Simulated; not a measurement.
Run report: Al2Cu, geometry relaxation (part 1 of 2)

System: Al2Cu (12 atoms in the cell).
Method: DFT PBE, scalar-relativistic, plane waves, PAW, no spin polarisation.

The structure derives from a Materials Project entry. It belongs to a series of runs on one base structure; here: uniaxial strain along c, a, b and atoms relaxed: +1.0 %. Figures and captions count atoms from 1; the log counts them from 0 in places.

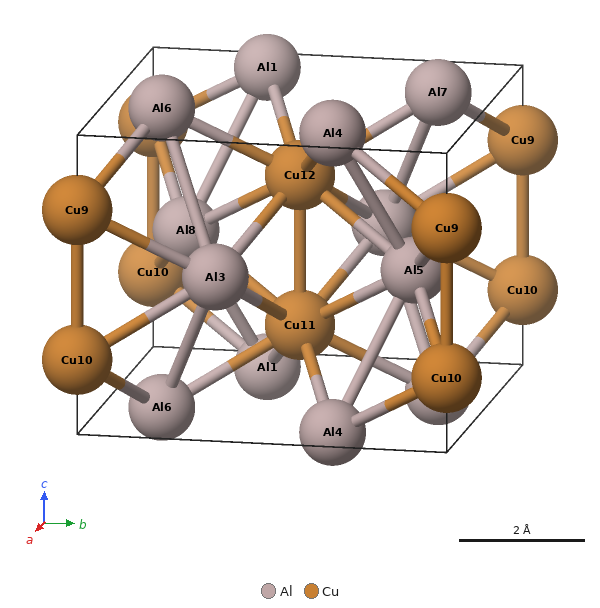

The structure as given in the input (ball-and-stick view of the cell of the calculation, seen slightly off an axis; atoms are numbered from 1 in the order of the input). An atom can appear more than once, as a periodic image.

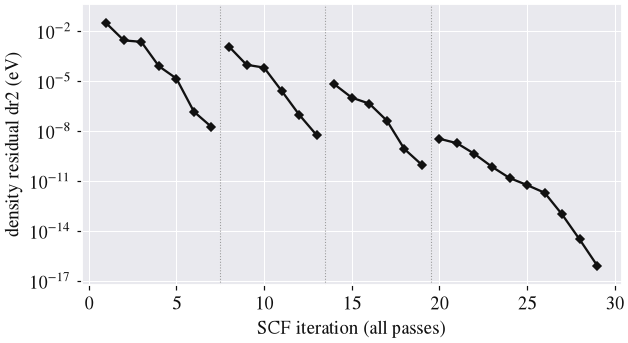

Convergence of the self-consistent field: density residual dr2 against the SCF iteration. The dotted lines part the SCF passes of the relaxation: geometry steps, rejected trials and re-solves on a re-selected basis. The passes take 7, 6, 6 and 10 iterations.

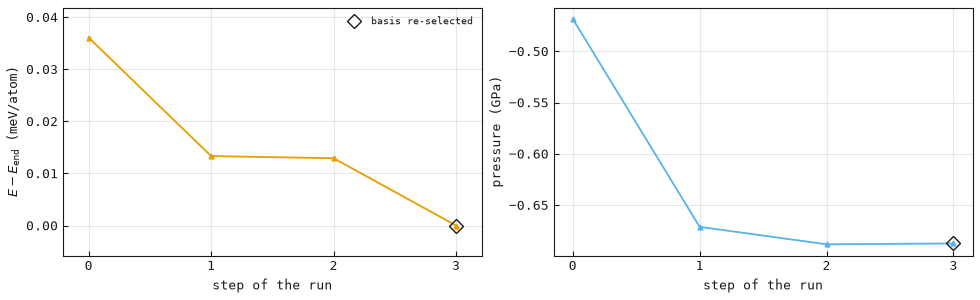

Progress of the relaxation, step by step (the first geometry is step 0 here and step 1 in the log). No atom moves by more than 0.005 Å relative to the cell. Cell: a = b 6.037 → 6.044 Å (+0.1 %), c stays at 4.932 Å. Volume +0.2 %. Distances before and after: Al1–Al4 2.710 → 2.716 Å. The space group stays I4/mcm (No. 140). The energy falls by next to nothing (0.0 meV per atom) in 2 geometry steps. The largest force component goes from 0.0081 to 0.0009 eV/Å. Pressure: −0.47 GPa at the start and −0.69 GPa at the end. A last SCF at the same geometry on a re-selected plane-wave basis shifts the energy by next to nothing (0.0 meV per atom). (Atoms are counted from 1 in the order of the input.)

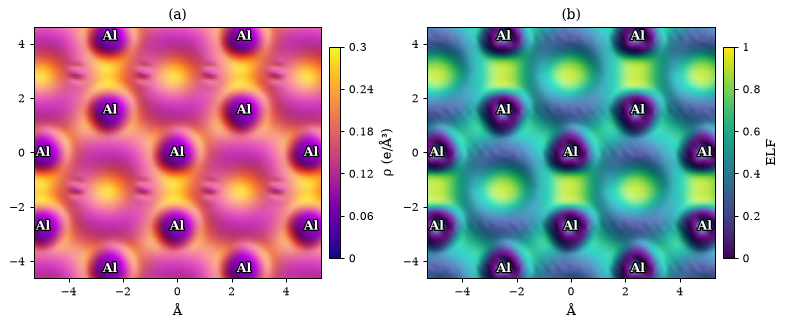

(a) valence charge density (pseudo); (b) electron localisation function on the (11̄0) plane of the conventional cell. The section cuts through Al sites. Al–Al (2.72 Å): ρ at the midpoint is about 0.26 e/Å³; the ELF peaks at about 0.85 between the atoms, as expected for localised, shared-pair bonding. Al–Al (2.92 Å): the density is about 0.19 e/Å³ at the midpoint; the ELF peaks at about 0.65 between the atoms. Away from the nuclei the density in this plane falls to 0.11 e/Å³ at its lowest. The plotted fields are those of the smooth pseudo-waves, so they aren't physical inside the PAW spheres.

The input that produced these results follows, with the program's output.

Input:
```yaml
crystal:
  lattice:
    - [6.0373554957, 0.0, 0.0]
    - [0.0, 6.0373554957, 0.0]
    - [0.0, 0.0, 4.9317142129]
  atoms:
    - { symbol: Al, position: [0.1586946207, 0.3413053793, 0.0] }
    - { symbol: Al, position: [0.1586946207, 0.6586946207, 0.5] }
    - { symbol: Al, position: [0.8413053793, 0.3413053793, 0.5] }
    - { symbol: Al, position: [0.8413053793, 0.6586946207, 0.0] }
    - { symbol: Al, position: [0.6586946207, 0.8413053793, 0.5] }
    - { symbol: Al, position: [0.6586946207, 0.1586946207, 0.0] }
    - { symbol: Al, position: [0.3413053793, 0.8413053793, 0.0] }
    - { symbol: Al, position: [0.3413053793, 0.1586946207, 0.5] }
    - { symbol: Cu, position: [0.0, 0.0, 0.75] }
    - { symbol: Cu, position: [0.0, 0.0, 0.25] }
    - { symbol: Cu, position: [0.5, 0.5, 0.25] }
    - { symbol: Cu, position: [0.5, 0.5, 0.75] }
basis:
  ecutwfc: 420
kpoints:
  mp_grid: { grid: [6, 6, 8] }
hamiltonian:
  xc: pbe
scf:
  occupations: { method: gaussian, width: 0.1 }
output:
  forces: true
  stress: true
  eigenvalues: true
  write_density: true
  write_potential: true
  elf: true
  volumetric_format: npy
relax:
  adjacent_minimum: "off"
  f_tol: 0.008
  max_steps: 40
  cell: { stress_tol: 0.015, fix: [c, angles] }
```

Run as:
```bash
dft run input.yaml --threads 1 --pin off --max-ram 2560MiB --backend cpu --events-out ev --progress --plain --runs-dir out
```

Log:
```
Engine: dft, aarch64-unknown-linux-gnu
Pseudopotentials: kind: paw
Pseudopotential: Al, paw, valence charge 3, recommended cutoff 420 eV (normal), Al.paw
Pseudopotential: Cu, paw, valence charge 19, recommended cutoff 420 eV (normal), Cu.paw
Functional definition: PBE
  parameter kappa = 0.804
  parameter beta = 0.06672455060314922
  exchange = pbe_x(kappa = kappa, mu = beta*pi^2/3)
  correlation = pbe_c(beta = beta)
Crystal: 12 atoms, lattice volume = 179.759 Å³
Basis set: ecut = 420 eV, 3485 PW (Γ), exchange–correlation on 90×90×72 points (8 copies of the dense FFT grid, shifted against one another)
Bands: 62, of which v1, the nominal top of the filled ones, is band 50 counted from 1 (49 counted from 0)
Symmetry: 32 space group operations
Space group: I4/mcm (ITA 140), of the structure as read, at distance tolerance 5.6e-5 Å
k-points: 50 of 288
Non-local potential: Al, projectors of the file, l = 0: 2, l = 1: 2, l = 2: 1
Non-local potential: Cu, projectors of the file, l = 0: 3, l = 1: 2, l = 2: 3, l = 3: 1
PAW form: soft (Blöchl's): semilocal exchange-correlation on the pseudo side does not see the compensation charge
PAW one-centre angular grid: Al, 110 points (default); XC on 64 Gauss nodes
PAW one-centre angular grid: Cu, 590 points (default); XC on 64 Gauss nodes
Initial density: superposition of atomic densities (neutral atoms: chi_scale 0, normalization atom), corrected by the library's trained network
Initial wavefunctions: pseudopotential atomic-orbital guess
Functional: x = pbe(κ = 0.804, μ = 0.2195149727645171), c = pbe(β = 0.06672455060314922)
SCF iter   1: F=—  HF=-30802.669491 eV  |F-HF|=—  |Δ(HF+E_count)|=         —  Δρ=4.34e-3  dr2=2.95e-2  ethr=1.77e-3  ⟨swp⟩=6.8  Hψ=12642  notcnv=0  defer=18
preconditioner: auto → Kerker (q_TF=auto, 2.474 Å⁻¹)  [metal: Δε(μ)=0.036 eV  Ē_g=7.044 eV  σ=0.100 eV  W_gap=0.20  n_scr=46 (ndim 8)  ℏωp=22.8 eV  f_vac=0.000  D(μ)=3.34/eV (n_scr^D=18)]
SCF iter   2: F=—  HF=-30802.667566 eV  |F-HF|=—  |Δ(HF+E_count)|=   1.93e-3  Δρ=1.06e-3  dr2=2.77e-3  ethr=2.95e-5  ⟨swp⟩=2.6  Hψ=5149  notcnv=0  defer=28
SCF iter   3: F=—  HF=-30802.667011 eV  |F-HF|=—  |Δ(HF+E_count)|=   5.54e-4  Δρ=8.31e-4  dr2=2.25e-3  ethr=2.77e-6  ⟨swp⟩=2.0  Hψ=4089  notcnv=0  defer=28
SCF iter   4: F=—  HF=-30802.666693 eV  |F-HF|=—  |Δ(HF+E_count)|=   3.19e-4  Δρ=1.41e-4  dr2=7.80e-5  ethr=2.25e-6  ⟨swp⟩=2.1  Hψ=4255  notcnv=0  defer=28
SCF iter   5: F=—  HF=-30802.666709 eV  |F-HF|=—  |Δ(HF+E_count)|=   1.67e-5  Δρ=1.12e-4  dr2=1.42e-5  ethr=7.80e-8  ⟨swp⟩=2.0  Hψ=4424  notcnv=0  defer=28
SCF iter   6: F=—  HF=-30802.666706 eV  |F-HF|=—  |Δ(HF+E_count)|=   3.70e-6  Δρ=1.18e-5  dr2=1.45e-7  ethr=1.42e-8  ⟨swp⟩=2.0  Hψ=4127  notcnv=0  defer=28
SCF iter   7: F=-30802.666706 eV  HF=-30802.666706 eV  |F-HF|=9.15e-9  |Δ(HF+E_count)|=   1.63e-7  Δρ=3.96e-6  dr2=1.76e-8  ethr=1.00e-10  ⟨swp⟩=12.2  Hψ=19284  notcnv=0
SCF 1 converged in 7 iterations: F = -30802.666706 eV  dr2 = 1.76e-8
  greatest PAW one-centre occupation: 1.000 electrons in one spin orbital (limit 2), on the Cu atom at site 11 (counted from 0), in its partial waves of l = 0
relax step   1: F+E_penalty+E_count = -30802.66670576 eV  Δ(F+E_penalty+E_count) = +0.000e0 eV  max|allowed force component| = 8.150e-3 eV/Å  Δτ_max = 0.0000 Å  P = -0.468 GPa  Ω = 179.759 Å³  fix = [c, alpha, beta, gamma]  reactions: c -1.978 GPa  (7 SCF iters, dr2 threshold 1.00e-7 eV, accepted)
Crystal: 12 atoms, lattice volume = 180.148 Å³
Initial density: handed on by an earlier stage of this run
Initial wavefunctions: those handed on with the density
iter 1 solved again at ethr=1.18e-6 eV; its pass at ethr=3.10e-3 eV (dr2=1.18e-3 eV) is discarded
SCF iter   1: F=—  HF=-30802.667142 eV  |F-HF|=—  |Δ(HF+E_count)|=         —  Δρ=8.35e-4  dr2=1.17e-3  ethr=1.18e-6  ⟨swp⟩=1.1  Hψ=10783  notcnv=0
preconditioner: auto → Kerker (q_TF=auto, 2.473 Å⁻¹)  [metal: Δε(μ)=0.018 eV  Ē_g=7.007 eV  σ=0.100 eV  W_gap=0.10  n_scr=46 (ndim 8)  ℏωp=22.8 eV  f_vac=0.000  D(μ)=3.31/eV (n_scr^D=18)]
SCF iter   2: F=—  HF=-30802.667018 eV  |F-HF|=—  |Δ(HF+E_count)|=   1.24e-4  Δρ=1.44e-4  dr2=9.49e-5  ethr=1.17e-6  ⟨swp⟩=2.1  Hψ=3892  notcnv=0
SCF iter   3: F=—  HF=-30802.666990 eV  |F-HF|=—  |Δ(HF+E_count)|=   2.76e-5  Δρ=1.34e-4  dr2=6.40e-5  ethr=9.49e-8  ⟨swp⟩=2.0  Hψ=4197  notcnv=0
SCF iter   4: F=—  HF=-30802.666979 eV  |F-HF|=—  |Δ(HF+E_count)|=   1.14e-5  Δρ=3.45e-5  dr2=2.60e-6  ethr=6.40e-8  ⟨swp⟩=2.2  Hψ=4212  notcnv=0
iter 5 did not close the SCF: its close was put off for the readings that it lacked (scf_convergence_deferred on its scf_iter line)
SCF iter   5: F=-30802.666979 eV  HF=-30802.666979 eV  |F-HF|=1.03e-8  |Δ(HF+E_count)|=   4.42e-8  Δρ=5.47e-6  dr2=9.59e-8  ethr=2.60e-9  ⟨swp⟩=2.3  Hψ=4845  notcnv=0
SCF iter   6: F=-30802.666979 eV  HF=-30802.666979 eV  |F-HF|=2.24e-9  |Δ(HF+E_count)|=   3.35e-8  Δρ=1.57e-6  dr2=5.63e-9  ethr=9.59e-11  ⟨swp⟩=5.5  Hψ=17356  notcnv=0
SCF 2 converged in 6 iterations: F = -30802.666979 eV  dr2 = 5.63e-9
relax step   2: F+E_penalty+E_count = -30802.66697857 eV  Δ(F+E_penalty+E_count) = -2.728e-4 eV  max|allowed force component| = 3.551e-3 eV/Å  Δτ_max = 0.0020 Å  P = -0.671 GPa  Ω = 180.148 Å³  energy of the carried Pulay correction = -1.525e-4 eV  fix = [c, alpha, beta, gamma]  reactions: c -2.060 GPa  (6 SCF iters, dr2 threshold 2.05e-7 eV, accepted)
Crystal: 12 atoms, lattice volume = 180.176 Å³
iter 1 solved again at ethr=6.46e-9 eV; its pass at ethr=3.10e-3 eV (dr2=6.46e-6 eV) is discarded
SCF iter   1: F=—  HF=-30802.666949 eV  |F-HF|=—  |Δ(HF+E_count)|=         —  Δρ=6.61e-5  dr2=6.51e-6  ethr=6.46e-9  ⟨swp⟩=2.5  Hψ=12084  notcnv=0
preconditioner: auto → Kerker (q_TF=auto, 2.473 Å⁻¹)  [metal: Δε(μ)=0.027 eV  Ē_g=6.998 eV  σ=0.100 eV  W_gap=0.15  n_scr=46 (ndim 8)  ℏωp=22.8 eV  f_vac=0.000  D(μ)=3.30/eV (n_scr^D=18)]
SCF iter   2: F=—  HF=-30802.666984 eV  |F-HF|=—  |Δ(HF+E_count)|=   3.49e-5  Δρ=1.82e-5  dr2=1.01e-6  ethr=6.46e-9  ⟨swp⟩=2.3  Hψ=4167  notcnv=0
SCF iter   3: F=—  HF=-30802.666984 eV  |F-HF|=—  |Δ(HF+E_count)|=   2.86e-7  Δρ=1.36e-5  dr2=4.41e-7  ethr=1.01e-9  ⟨swp⟩=2.5  Hψ=4563  notcnv=0
SCF iter   4: F=—  HF=-30802.666984 eV  |F-HF|=—  |Δ(HF+E_count)|=   1.10e-7  Δρ=4.70e-6  dr2=4.24e-8  ethr=4.41e-10  ⟨swp⟩=2.0  Hψ=4544  notcnv=0
SCF iter   5: F=—  HF=-30802.666984 eV  |F-HF|=—  |Δ(HF+E_count)|=   7.50e-9  Δρ=4.67e-7  dr2=8.35e-10  ethr=4.24e-11  ⟨swp⟩=2.0  Hψ=3907  notcnv=0
SCF iter   6: F=-30802.666984 eV  HF=-30802.666984 eV  |F-HF|=8.73e-11  |Δ(HF+E_count)|=  2.73e-10  Δρ=1.79e-7  dr2=9.32e-11  ethr=1.00e-12  ⟨swp⟩=5.5  Hψ=12642  notcnv=0
SCF 3 converged in 6 iterations: F = -30802.666984 eV  dr2 = 9.32e-11
relax step   3: F+E_penalty+E_count = -30802.66698366 eV  Δ(F+E_penalty+E_count) = -5.089e-6 eV  max|allowed force component| = 9.012e-4 eV/Å  Δτ_max = 0.0005 Å  P = -0.688 GPa  Ω = 180.176 Å³  energy of the carried Pulay correction = -1.634e-4 eV  fix = [c, alpha, beta, gamma]  reactions: c -2.081 GPa  (6 SCF iters, dr2 threshold 1.33e-9 eV, accepted)
Initial wavefunctions: pseudopotential atomic-orbital guess (no wavefunctions were taken with the density)
iter 1 solved again at ethr=2.86e-7 eV; its pass at ethr=3.10e-3 eV (dr2=2.86e-4 eV) is discarded
```

Run time: the PBE cell relaxation behind this (12 atoms in its input) took 4.5 min of wall time on one thread of Arm Neoverse N1, with a peak memory of 0.69 GiB. The host was shared, so the time is rough. The program was a development build.
